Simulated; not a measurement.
```
CELL_PARAMETERS angstrom
3.23017 0.00000 0.00000
-1.61509 2.79741 5.19310
0.00000 0.00000 10.38620
ATOMIC_POSITIONS crystal
Li 0.33333 0.66667 0.73399
Li 0.66667 0.33333 0.26601
V 0.00000 0.00000 0.25000
O 0.33333 0.66667 0.03674
O 0.66667 0.33333 0.96326
Li 0.33333 0.66667 0.23399
Li 0.66667 0.33333 0.76601
V 0.00000 0.00000 0.75000
O 0.33333 0.66667 0.53674
O 0.66667 0.33333 0.46326
```

Space group P-3m1; a cell that goes back to a database of computed crystals (as listed there, or changed since), not necessarily the ambient phase; computed pressure about −5 GPa in this cell; the SCF solution may not be the lowest one; the program warned that another magnetic order may lie lower; spin-polarised.

Level of theory: DFT PBE, scalar-relativistic, plane waves, PAW.

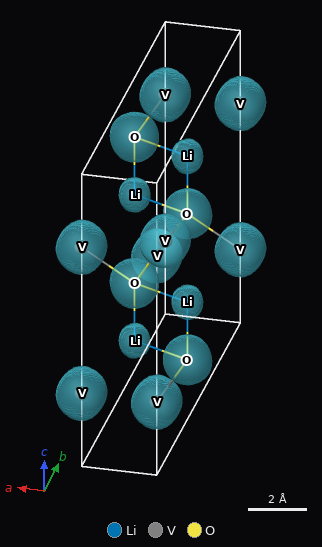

Li$_{2}$VO$_{2}$. Isosurface of the valence charge density (pseudo) at 0.6 e/Å³ (cyan), seen at an oblique angle. Sticks mark near contacts.

> How is the density connected at this value?

At this value the density breaks into separate islands; it holds about 75 % of the electrons treated as valence (semicore included). It bridges none of the near contacts. It is pinched off along the shortest Li–O (1.98 Å), V–O (2.24 Å) and Li–O (2.05 Å) contacts. On the grid the lowest density along these lines, outside the cores, is 0.28 e/Å³ (Li–O, 1.98 Å), 0.31 e/Å³ (V–O, 2.24 Å) and 0.26 e/Å³ (Li–O, 2.05 Å).

> Which magnetic arrangement did the calculation end in?

Parallel moments (a ferromagnetic arrangement) in this solution; site moments V: +2.3 μB (×2) in one cell of 10 atoms.

The PBE single point behind this (10 atoms in its input) took 7.2 min of wall time on one thread of Arm Neoverse V2, with a peak memory of 2.1 GiB. Launch command: `dft run input.yaml --threads 1 --pin off --max-ram 2560MiB --backend cpu --events-out ev --progress --plain --runs-dir out`. The host was shared with other jobs. The program was a development build.
